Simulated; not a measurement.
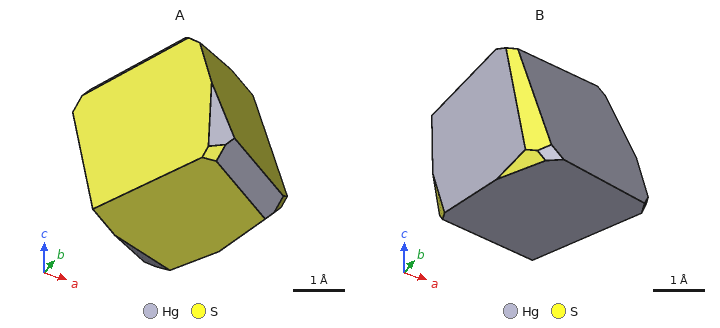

Computed Voronoi cells of the 2 sites of this structure, drawn to one scale and in one orientation; each face has the colour of the neighbour behind it.

HgS, space group P3_221 (No. 154), a = 4.166 Å, b = 4.166 Å, c = 9.517 Å, α = 90.00°, β = 90.00°, γ = 120.00°

```json
{"site": "Hg", "Wyckoff": "3a", "x": "0.2848", "y": "0.0000", "z": "0.6667"}
{"site": "S", "Wyckoff": "3b", "x": "0.5026", "y": "0.0000", "z": "0.1667"}
```

Origin: the geometry relaxed with the program, DFT, PBE-D4, plane waves, PAW.

Which cell belongs to which site?

A is Hg (8 faces above 1 % of the solid angle, 24.1 Å³, mostly facing S); B is S (10 faces above 1 % of the solid angle, 23.6 Å³, mostly facing Hg).

Cost: the PBE-D4 relaxation behind this (6 atoms in its input) needed 11 s of wall time on 2 threads of AMD EPYC 7R13 (Zen 3), with a peak memory of 0.59 GiB. The host was shared, and the program was a development build.
